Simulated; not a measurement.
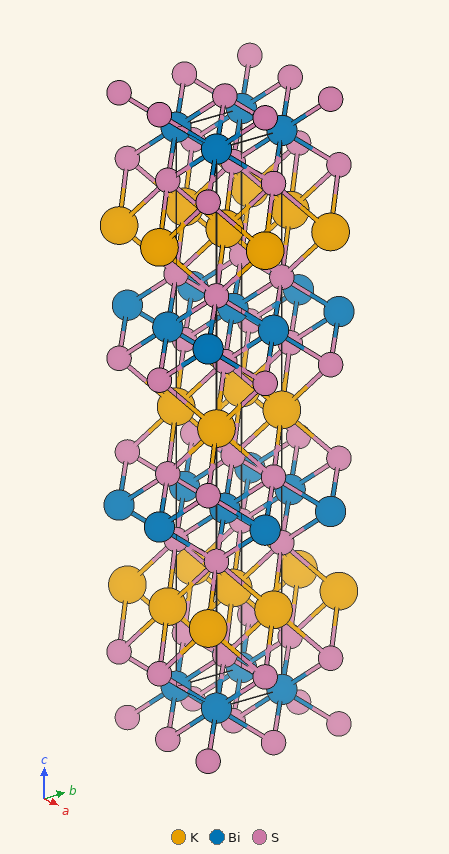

Ball-and-stick representation of a periodic structure, projected slightly off an axis. Thin lines show the conventional unit cell, with boundary atoms drawn in all their periodic places. Periodic images bonded to atoms of the box are shown as well.

The box has a = 4.129 Å, b = 4.129 Å, c = 22.181 Å, α = 90.00°, β = 90.00°, γ = 120.00°.

The composition is KBiS2.

What are the crystal system and the lattice centring?

Rhombohedral (trigonal R) lattice; the crystal system is trigonal.

Which of the 230 space groups is it?

R-3m (No. 166), with K on 3b, Bi on 3a and S on 6c.

To which atoms is each K bonded?

Six S in a distorted octahedral arrangement at about 3.2 Å.

To which atoms is each Bi bonded?

Six S in an octahedral arrangement at about 2.9 Å.

Its origin is a measured structure from the Crystallography Open Database. Earlier steps of the study may have refined or changed the cell and positions. A calculation with the program used it as input.

Timing: the r2SCAN single point behind this (4 atoms in its input) took 12 s on 2 threads of Arm Neoverse V2, with a peak memory of 0.71 GiB. Command: `dft run input.yaml --threads 2 --pin off --max-ram 2211MiB --backend cpu --events-out ev --progress --plain --runs-dir out`. The host was shared, and the program was a development build.
